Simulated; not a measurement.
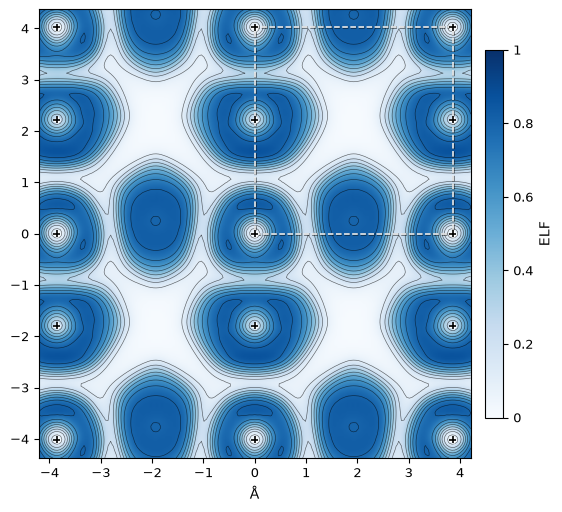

The ELF on a plane through atoms (crosses mark nuclei in the plane).

The calculation used an electronic-structure code, Kohn-Sham DFT of a periodic cell, PBEsol, built-in PAW.

Candidates:
A. Tc, a = 2.70 Å, b = 2.70 Å, c = 4.32 Å, α = 90.00°, β = 90.00°, γ = 120.00°. Space group P6₃/mmc; computed pressure about 10 GPa in this cell.
B. TlCu$_{2}$S$_{2}$, a = 3.56 Å, b = 3.56 Å, c = 12.53 Å, α = 90.00°, β = 90.00°, γ = 90.00°. Space group I4/mmm; computed pressure about 10 GPa in this cell.
C. Nb$_{2}$O$_{5}$, a = 13.01 Å, b = 3.86 Å, c = 4.02 Å, α = 90.00°, β = 90.84°, γ = 90.00°. Space group C2/m; a structure from a database of computed crystals, not necessarily the ambient phase; not relaxed (largest force 0.6 eV/Å); computed pressure about −7 GPa in this cell.

### Which candidate gave the map?

Candidate C: Nb$_{2}$O$_{5}$ on the (100) plane of the conventional cell, which holds Nb and O. Nb–O (1.80 Å): the ELF peaks at about 0.80 in the valence shell of O, 0.5 Å from its nucleus, and drops to about 0.30 between the two atoms.

Wall times: PBEsol band structure (7 atoms), 12 s on 4 threads; PBEsol cell relaxation (2 runs, 2 to 5 atoms), 7.1 s to 1.9 min each on 2 threads. They ran on Arm Neoverse V1 or Arm Neoverse V2. Each time covers all that its run computed. The hosts were shared, so the times are rough. The program was a development build.
